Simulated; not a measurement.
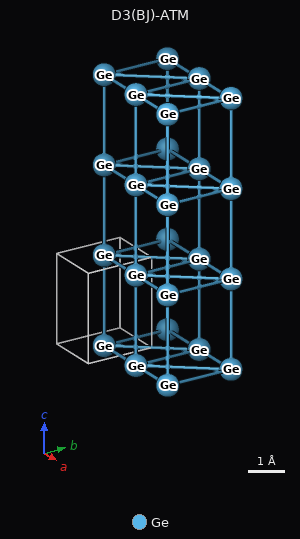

Solid Ge (set up in Cmmm), relaxed (cell and atoms) with several dispersion corrections. The picture shows the result with D3(BJ)-ATM. A ball-and-stick model of the cell of the calculation, repeated 3 × 2 × 3 with one cell outlined, seen slightly off an axis.

Computed with an electronic-structure code: PBEsol, built-in PAW. (plane-wave cutoff 420 eV; k-point mesh 11 × 11 × 10; occupations fermi-dirac; smearing width 0.05 eV; no spin polarisation; cell and atoms relaxed; force threshold 0.01 eV/Å)

```tsv
dispersion correction	volume (Å³/atom)	a (Å)	c (Å)
D3(BJ)-ATM	17.769	2.802	2.639
D3(BJ)	17.691	2.798	2.635
none	18.398	2.831	2.671
D4	?	?	?
```

### Fill in the missing row.

With D4 the volume falls between D3(BJ)-ATM (17.769) and none (18.398). The calculation gives 17.947 Å³/atom (a = 2.810 Å, c = 2.648 Å). In order of volume: D3(BJ) < D3(BJ)-ATM < D4 < none; the spread is 4.0 %.

Whether another phase lies lower wasn't checked.

Run times: 4 timed runs behind this needed 9.7 to 11 s of wall time each, on 2 threads of Arm Neoverse V2. Among them: PBEsol cell relaxation, 9.7 s; PBEsol+D3(BJ) cell relaxation, 10 s. The times give a sense of scale, and aren't a controlled comparison. The hosts were shared with other jobs. The program was a development build.
